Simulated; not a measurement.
# Single-point calculation, with input and output: In₄Ga₁₂HN₁₆ (part 2 of 2)

The same run, continued: In₄Ga₁₂HN₁₆ (defect cell, 33 atoms in the cell); DFT PBE, scalar-relativistic, plane waves, PAW, spin-polarised; cutoff 420 eV, 3×3×1 k-mesh, Gaussian smearing of 0.05 eV, collinear spins. The structure derives from a Materials Project entry.

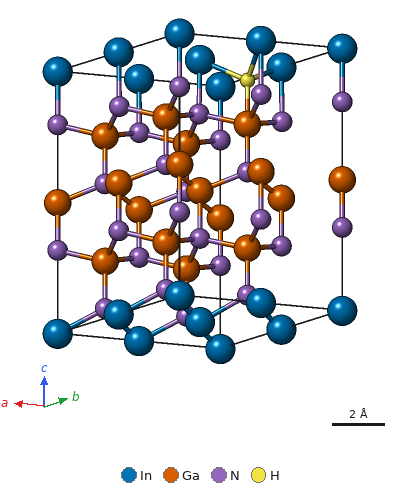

**Figure 1.** The structure (ball-and-stick view of the cell of the calculation, seen at an oblique angle). An atom can appear more than once, as a periodic image.

What the program printed, continued:
```
--- Forces (eV/Å), atoms counted from 1 ---
  atom   1  In     0.00044176    -0.00058521     0.00262543
  atom   2  In     0.00629858     0.00641842     0.00446313
  atom   3  In    -0.00390431    -0.00694706     0.00408568
  atom   4  In    -0.00294925     0.00123865     0.00242453
  atom   5  Ga     0.00710348     0.00326637     0.01833135
  atom   6  Ga    -0.00252372     0.00028570     0.02963687
  atom   7  Ga    -0.00664469     0.00381714     0.02334563
  atom   8  Ga     0.00136123    -0.00742710     0.02038638
  atom   9  Ga     0.00006790     0.00227597    -0.01403429
  atom  10  Ga    -0.00320926     0.00000527    -0.00888803
  atom  11  Ga    -0.00126607     0.00047821    -0.01737380
  atom  12  Ga    -0.00214287    -0.00165613    -0.01505795
  atom  13  Ga    -0.00028223    -0.00045266    -0.00559426
  atom  14  Ga     0.00531481     0.00233531    -0.00332115
  atom  15  Ga     0.00132080    -0.00617623    -0.00233656
  atom  16  Ga    -0.00613256     0.00471585    -0.00110115
  atom  17  N      0.00217742     0.00062892    -0.01992459
  atom  18  N     -0.00181915     0.00022017    -0.00245491
  atom  19  N      0.00074314    -0.00028152    -0.02116114
  atom  20  N      0.00128789    -0.00150874    -0.01959428
  atom  21  N      0.00155861    -0.00033892     0.01243427
  atom  22  N     -0.00123145     0.00039593     0.00349909
  atom  23  N     -0.00088056     0.00093149     0.01169081
  atom  24  N      0.00153873    -0.00136286     0.01200688
  atom  25  N     -0.00022831     0.00017139    -0.01417105
  atom  26  N     -0.00419601    -0.00344941    -0.01095174
  atom  27  N      0.00111192     0.00556030    -0.01171233
  atom  28  N      0.00403474    -0.00229614    -0.01339809
  atom  29  N      0.00281439    -0.00021674     0.00537564
  atom  30  N      0.00516113     0.00364565     0.01071155
  atom  31  N     -0.00141802    -0.00516732     0.00964822
  atom  32  N     -0.00396897     0.00151449     0.01112527
  atom  33  H      0.00046086    -0.00003917    -0.00071429
  max |Σ_I F_I| component: 1.13e-6 eV/Å
--- Band table (eV; the first three rows and the last of 10) ---
  k-point 0 ↑: bands = ["-6.1841", "-5.7985", "-5.7768", "-5.7758", "-5.7678", "-5.6850", "-5.5800", "-5.5797", "-5.5771", "-5.5594", "-5.4942", "-5.4940", "-5.4747", "-5.4394", "-5.4389", "-5.4387", "-4.3289", "-4.3175", "-4.3175", "-4.2736", "-4.2735", "-4.2597", "-4.2597", "-4.2529", "-4.2258", "-4.2257", "-4.2232", "-4.2172", "-4.2172", "-4.2135", "-4.1953", "-4.1720", "-4.1720", "-4.1631", "-4.1631", "-4.1529", "-4.1443", "-4.1442", "-4.1429", "-4.1210",
      "-4.1209", "-4.1016", "-4.1015", "-4.0799", "-4.0724", "-4.0724", "-4.0703", "-4.0680", "-4.0679", "-4.0645", "-4.0645", "-4.0467", "-4.0467", "-4.0421", "-4.0236", "-4.0235", "-4.0219", "-4.0157", "-4.0157", "-3.9957", "-3.9862", "-3.9862", "-3.9595", "-3.9359", "-3.9304", "-3.9304", "-3.9206", "-3.9205", "-3.8877", "-3.8876", "-3.8529", "-3.7873", "-3.7714", "-3.7700", "-3.7698", "-3.7593", "-3.7591", "-3.7357", "-3.6353", "-3.6352",
      "-3.5329", "-3.5229", "-3.5228", "-2.7864", "-2.7863", "-2.7848", "-2.5591", "-2.5590", "-2.5556", "-2.5260", "-2.3542", "-2.3274", "-2.3272", "-1.8795", "-1.7367", "-1.7365", "1.9823", "2.7682", "2.9096", "2.9103", "2.9718", "3.0001", "3.0003", "3.4326", "3.4936", "3.4937", "4.4229", "4.4686", "4.4692", "4.6789", "5.3736", "5.3910", "5.3914", "5.5760", "6.5996", "6.6025", "6.6026", "6.8296", "7.1644", "7.1645",
      "7.2638", "7.2639", "7.2883", "7.3367", "7.4007", "7.4009", "7.5145", "7.6063", "7.6066", "7.6688", "7.6689", "7.6713", "8.1159", "8.1162", "8.5079", "8.5294", "8.5297", "8.5489", "8.5492", "8.8312", "8.8313", "8.9768", "9.1555", "9.4758", "9.4759", "10.6110", "12.5933", "12.7297", "12.7996", "12.8002", "12.8362", "13.0358", "13.2045", "13.2047", "13.7842", "14.0136", "14.0239", "14.0246", "14.1086", "14.1089",
      "14.6567", "14.6571", "14.6935", "15.5278", "15.9757", "16.2692", "16.2704", "16.5107", "16.9207", "16.9214", "17.1441", "17.3010", "17.3013", "17.3334", "17.7796", "17.9379", "17.9385", "18.0826", "18.4388"]
  k-point 1 ↑: bands = ["-5.9982", "-5.7577", "-5.7506", "-5.7477", "-5.7088", "-5.6503", "-5.6195", "-5.5718", "-5.5675", "-5.5464", "-5.5168", "-5.4922", "-5.4803", "-5.4761", "-5.4351", "-5.4349", "-4.3193", "-4.2862", "-4.2776", "-4.2626", "-4.2622", "-4.2393", "-4.2367", "-4.2301", "-4.2288", "-4.2173", "-4.2078", "-4.2020", "-4.1984", "-4.1852", "-4.1728", "-4.1712", "-4.1622", "-4.1606", "-4.1507", "-4.1456", "-4.1390", "-4.1369", "-4.1335", "-4.1231",
      "-4.1176", "-4.1084", "-4.0971", "-4.0941", "-4.0932", "-4.0860", "-4.0849", "-4.0802", "-4.0717", "-4.0694", "-4.0633", "-4.0621", "-4.0541", "-4.0290", "-4.0251", "-4.0209", "-4.0180", "-4.0056", "-4.0019", "-3.9987", "-3.9952", "-3.9922", "-3.9764", "-3.9614", "-3.9480", "-3.9473", "-3.9396", "-3.9020", "-3.8969", "-3.8581", "-3.8364", "-3.8314", "-3.8189", "-3.7932", "-3.7806", "-3.7613", "-3.7465", "-3.6482", "-3.6140", "-3.6131",
      "-3.5932", "-3.5912", "-3.4540", "-3.4356", "-3.0158", "-2.8862", "-2.8839", "-2.7450", "-2.5657", "-2.5606", "-2.3285", "-2.3111", "-2.2831", "-1.9246", "-1.7060", "-1.6352", "2.3549", "3.1274", "3.2842", "3.3640", "3.3871", "3.5440", "3.7248", "3.8159", "3.8481", "4.2107", "4.4338", "4.6468", "4.6881", "5.0259", "5.3016", "5.4257", "5.4341", "5.6793", "5.7677", "5.8362", "6.2716", "6.3143", "6.5874", "6.6932",
      "6.7010", "6.9266", "7.0804", "7.1622", "7.3190", "7.3684", "7.4272", "7.5509", "7.5514", "7.5911", "7.6235", "7.6643", "7.7271", "7.7385", "7.8578", "7.8961", "7.9460", "8.0526", "8.1206", "8.1927", "8.5289", "8.7615", "8.9311", "9.2410", "9.7556", "11.8135", "12.8409", "13.2957", "13.4234", "13.5845", "13.7017", "13.7744", "13.9166", "13.9985", "14.2399", "14.4650", "14.7719", "14.8441", "14.8939", "15.0160",
      "15.1832", "15.3829", "15.4800", "15.6073", "16.2674", "16.3386", "16.4379", "16.5595", "16.6511", "16.6939", "16.7701", "16.9254", "17.0198", "17.0296", "17.1153", "17.2717", "17.4389", "17.5979", "17.8928"]
  k-point 2 ↑: bands = ["-5.9983", "-5.7577", "-5.7508", "-5.7473", "-5.7089", "-5.6503", "-5.6196", "-5.5717", "-5.5676", "-5.5464", "-5.5168", "-5.4923", "-5.4803", "-5.4760", "-5.4353", "-5.4347", "-4.3193", "-4.2862", "-4.2775", "-4.2626", "-4.2623", "-4.2393", "-4.2368", "-4.2301", "-4.2288", "-4.2173", "-4.2078", "-4.2020", "-4.1984", "-4.1852", "-4.1728", "-4.1712", "-4.1623", "-4.1605", "-4.1507", "-4.1456", "-4.1390", "-4.1369", "-4.1334", "-4.1231",
      "-4.1177", "-4.1083", "-4.0972", "-4.0942", "-4.0932", "-4.0860", "-4.0849", "-4.0802", "-4.0717", "-4.0694", "-4.0633", "-4.0620", "-4.0541", "-4.0290", "-4.0251", "-4.0209", "-4.0180", "-4.0056", "-4.0019", "-3.9987", "-3.9952", "-3.9923", "-3.9764", "-3.9614", "-3.9480", "-3.9473", "-3.9396", "-3.9020", "-3.8969", "-3.8582", "-3.8364", "-3.8314", "-3.8189", "-3.7932", "-3.7806", "-3.7613", "-3.7466", "-3.6481", "-3.6141", "-3.6129",
      "-3.5933", "-3.5912", "-3.4540", "-3.4356", "-3.0158", "-2.8861", "-2.8839", "-2.7450", "-2.5657", "-2.5606", "-2.3285", "-2.3112", "-2.2831", "-1.9246", "-1.7059", "-1.6352", "2.3550", "3.1275", "3.2841", "3.3641", "3.3870", "3.5440", "3.7246", "3.8159", "3.8481", "4.2108", "4.4336", "4.6468", "4.6880", "5.0258", "5.3017", "5.4257", "5.4341", "5.6794", "5.7677", "5.8362", "6.2715", "6.3144", "6.5875", "6.6933",
      "6.7010", "6.9265", "7.0806", "7.1622", "7.3191", "7.3683", "7.4273", "7.5509", "7.5513", "7.5910", "7.6235", "7.6643", "7.7272", "7.7384", "7.8579", "7.8960", "7.9460", "8.0525", "8.1206", "8.1926", "8.5288", "8.7615", "8.9310", "9.2410", "9.7560", "11.8135", "12.8406", "13.2958", "13.4234", "13.5846", "13.7015", "13.7744", "13.9165", "13.9985", "14.2401", "14.4651", "14.7712", "14.8440", "14.8939", "15.0162",
      "15.1829", "15.3827", "15.4804", "15.6077", "16.2675", "16.3385", "16.4384", "16.5592", "16.6509", "16.6943", "16.7700", "16.9255", "17.0198", "17.0296", "17.1150", "17.2718", "17.4388", "17.5979", "17.8927"]
  k-point 4 ↓: bands = ["-5.9716", "-5.7524", "-5.7505", "-5.7179", "-5.6645", "-5.6121", "-5.5825", "-5.5607", "-5.5589", "-5.5161", "-5.4846", "-5.4643", "-5.4568", "-5.4538", "-5.4212", "-5.4118", "-4.2964", "-4.2818", "-4.2717", "-4.2611", "-4.2605", "-4.2382", "-4.2341", "-4.2286", "-4.2252", "-4.2152", "-4.2063", "-4.2007", "-4.1943", "-4.1831", "-4.1692", "-4.1677", "-4.1596", "-4.1583", "-4.1462", "-4.1449", "-4.1357", "-4.1357", "-4.1312", "-4.1206",
      "-4.1153", "-4.1077", "-4.0958", "-4.0923", "-4.0904", "-4.0843", "-4.0840", "-4.0785", "-4.0703", "-4.0679", "-4.0606", "-4.0606", "-4.0531", "-4.0282", "-4.0238", "-4.0202", "-4.0164", "-4.0055", "-4.0006", "-3.9966", "-3.9937", "-3.9897", "-3.9736", "-3.9615", "-3.9457", "-3.9426", "-3.9318", "-3.9011", "-3.8906", "-3.8580", "-3.8337", "-3.8317", "-3.8171", "-3.7923", "-3.7756", "-3.7595", "-3.7453", "-3.6474", "-3.6140", "-3.6114",
      "-3.5933", "-3.5775", "-3.4458", "-3.4273", "-2.9955", "-2.8768", "-2.8749", "-2.7242", "-2.5436", "-2.5373", "-2.3062", "-2.2924", "-2.2595", "-1.8986", "-1.6678", "-1.6329", "2.6470", "3.1554", "3.2981", "3.3821", "3.3915", "3.5631", "3.7671", "3.8493", "3.8647", "4.2391", "4.4981", "4.6634", "4.7146", "5.0680", "5.3301", "5.4434", "5.4663", "5.7096", "5.7996", "5.8552", "6.3160", "6.3400", "6.6306", "6.7140",
      "6.7263", "6.9531", "7.1702", "7.2132", "7.3786", "7.3991", "7.4485", "7.5769", "7.5935", "7.6230", "7.6326", "7.6993", "7.7558", "7.7638", "7.9017", "7.9215", "7.9686", "8.0871", "8.1494", "8.2368", "8.5550", "8.7853", "8.9710", "9.2675", "10.3888", "11.8719", "12.8828", "13.3373", "13.4431", "13.6150", "13.7197", "13.7891", "13.9346", "14.0187", "14.2469", "14.4798", "14.7976", "14.8521", "14.9219", "15.0250",
      "15.2193", "15.4062", "15.4889", "15.6642", "16.2897", "16.3572", "16.4578", "16.5837", "16.6686", "16.7051", "16.8024", "16.9426", "17.0285", "17.0403", "17.1477", "17.2943", "17.4504", "17.6101", "17.9082"]
--- Löwdin populations: 33 sites ---
  site symbol       q [e]    m [muB]
     0     In     12.0922    -0.0001
     1     In     12.0990    -0.0107
     2     In     12.0990    -0.0107
     3     In     12.0991    -0.0107
     4     Ga     12.2331    -0.0016
     5     Ga     12.2398     0.0221
     6     Ga     12.2331    -0.0016
     7     Ga     12.2330    -0.0016
     8     Ga     12.2689     0.0025
     9     Ga     12.3105    -0.0041
    10     Ga     12.2689     0.0025
    11     Ga     12.2690     0.0025
    12     Ga     12.2417    -0.0008
    13     Ga     12.2415    -0.0007
    14     Ga     12.2414    -0.0007
    15     Ga     12.2414    -0.0007
    16      N      5.8331    -0.0034
    17      N      5.8032     0.1570
    18      N      5.8332    -0.0034
    19      N      5.8331    -0.0034
    20      N      5.7220     0.0078
    21      N      5.7153     0.0026
    22      N      5.7220     0.0079
    23      N      5.7220     0.0079
    24      N      5.7199     0.0029
    25      N      5.7176     0.0129
    26      N      5.7176     0.0129
    27      N      5.7176     0.0129
    28      N      5.7375    -0.0005
    29      N      5.7277     0.0932
    30      N      5.7277     0.0929
    31      N      5.7277     0.0928
    32      H      0.9930     0.2913
  spilling = 0.002139 (of n_electrons = 289.000000)
--- Bader charges: 33 sites ---
  site symbol  charge [e]  shift [e]    m [muB]
     0     In      1.4438     0.0028    -0.0002
     1     In      1.4490     0.0022    -0.0015
     2     In      1.4491     0.0022    -0.0015
     3     In      1.4490     0.0022    -0.0014
     4     Ga      1.5606     0.0099    -0.0008
     5     Ga      1.5508     0.0106     0.0238
     6     Ga      1.5606     0.0099    -0.0008
     7     Ga      1.5606     0.0099    -0.0008
     8     Ga      1.5270     0.0102     0.0051
     9     Ga      1.5053     0.0090     0.0088
    10     Ga      1.5271     0.0102     0.0051
    11     Ga      1.5271     0.0102     0.0051
    12     Ga      1.5429     0.0098     0.0001
    13     Ga      1.5407     0.0097     0.0003
    14     Ga      1.5407     0.0097     0.0004
    15     Ga      1.5408     0.0097     0.0003
    16      N     -1.4876     0.0057    -0.0038
    17      N     -1.4092     0.0049     0.1525
    18      N     -1.4876     0.0057    -0.0038
    19      N     -1.4876     0.0057    -0.0038
    20      N     -1.5397     0.0098     0.0072
    21      N     -1.5337     0.0095     0.0012
    22      N     -1.5397     0.0098     0.0072
    23      N     -1.5397     0.0098     0.0072
    24      N     -1.5350     0.0098     0.0025
    25      N     -1.5308     0.0098     0.0128
    26      N     -1.5308     0.0098     0.0128
    27      N     -1.5308     0.0098     0.0128
    28      N     -1.5070     0.0069    -0.0013
    29      N     -1.4693     0.0072     0.0894
    30      N     -1.4695     0.0072     0.0891
    31      N     -1.4696     0.0072     0.0890
    32      H     -0.2076     0.0001     0.2647
  estimated error of the sums over rays = 4.5e-4 e
```

Results in brief:

- outcome: converged
- electrons treated: 289
- free energy: −73952.6976 eV
- Fermi energy: 9.952 eV
- gap on the k-point mesh: none (metallic)
- net moment of the cell: 0.78 μB
- integrated absolute moment: 0.91 μB
- largest force (length of the vector): 0.030 eV/Å
- hardware: 4 threads of Intel Xeon (Granite Rapids), 32 GiB of memory available, shared host
- wall time: 96 s (CPU time 6.3 min)
- peak memory: 2 GiB

The k-point mesh may be coarse for a cell of this size, so the results may not be converged.
